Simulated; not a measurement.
Here is a crystal structure:

```
Ca Ni N
1.0
     3.58090    0.00000    0.00000
     0.00000    3.58090    0.00000
     0.00000    0.00000    7.00960
Ca Ni N
2 2 2
Direct
  0.50000 0.50000 0.75000
  0.50000 0.50000 0.25000
  0.00000 0.00000 0.50000
  0.00000 0.00000 0.00000
  0.50000 0.00000 0.50000
  0.00000 0.50000 0.00000
```

### Summarise the structure in words.

Chemical formula CaNiN. Symmetry: P4_2/mmc (No. 131), primitive tetragonal lattice. With Z = 2, the cell contains 2 Ca, 2 Ni, 2 N. Each Ca atom is coordinated by four N at 2.51 Å. The coordination shell of Ni holds two N in a linear arrangement at 1.79 Å. N is surrounded by four Ca and two Ni in a distorted octahedral arrangement (2.51 Å to Ca, 1.79 Å to Ni). With all bonds counted the structure is a three-dimensional framework. Leaving out the bonds to Ca, what remains is NiN chains.

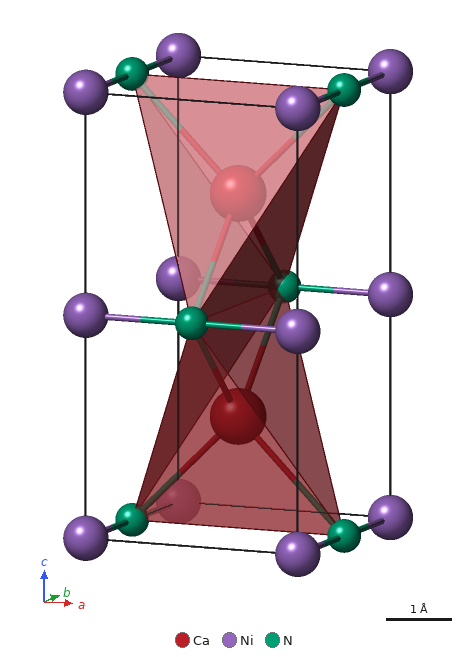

We look at a polyhedral model of the crystal slightly off an axis. Atoms at the boundary of the conventional unit cell (the box) are drawn once for each face, edge or corner they touch. Colours: calcium red, nickel purple, nitrogen teal.

The cell started as a structure as deposited in the Crystallography Open Database. Earlier steps of the study may have refined or changed the cell and positions. The program was used for an electronic-structure calculation on it.

The run behind this (6 atoms in its input) took 42 s of wall time on 2 threads (processor not recorded). The program was a development build.
